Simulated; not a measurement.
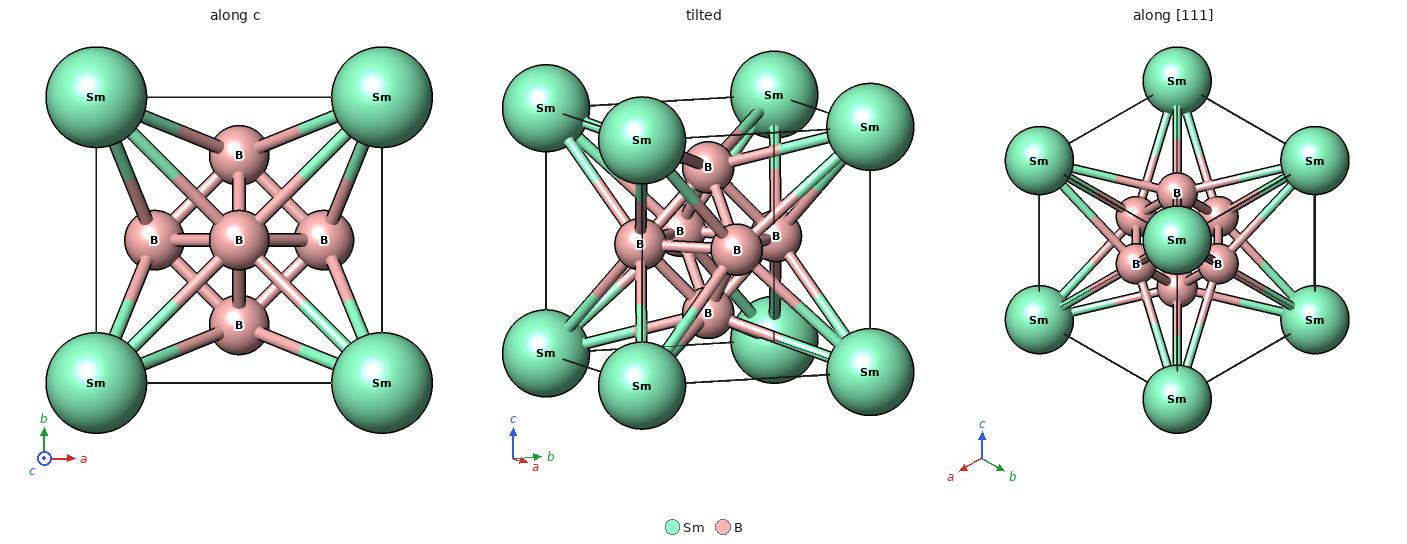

A ball-and-stick rendering, viewed along the c axis, slightly off an axis and along [111]. The lines enclose the conventional unit cell; boundary atoms appear with their images.

Edges and angles: a = 4.115 Å, b = 4.115 Å, c = 4.115 Å, α = 90.00°, β = 90.00°, γ = 90.00°.

Connected in the drawing: B–B up to 1.95 Å, B–Sm up to 3.67 Å (cut-off distances).

What composition does the cell have?

SmB₆. The cell holds 1 Sm, 6 B, counting shared atoms by their share.

Name the space group.

Pm-3m (No. 221), with Sm on 1a and B on 6f.

Which prototype does it follow?

CaB₆ type.

In how many dimensions do the bonds extend?

The bonds build a three-dimensional framework.

What is drawn is a measured structure from the Crystallography Open Database, scaled to 98.8 % of the listed volume; it hasn't been relaxed. It was run through an electronic-structure code as a DFT input.

At this level of theory the cell isn't at rest (force components up to 1.1 eV/Å), so its distances can differ from those at equilibrium, the more so the softer the solid.

Run time: the run behind this (7 atoms in its input) took 27 s of wall time on one thread of Intel Xeon 6975P-C (Granite Rapids). Launch command: `dft run input.yaml --threads 1 --pin off --max-ram 2560MiB --backend cpu --events-out ev --progress --plain --runs-dir out`. The host was shared with other jobs. The program was a development build.
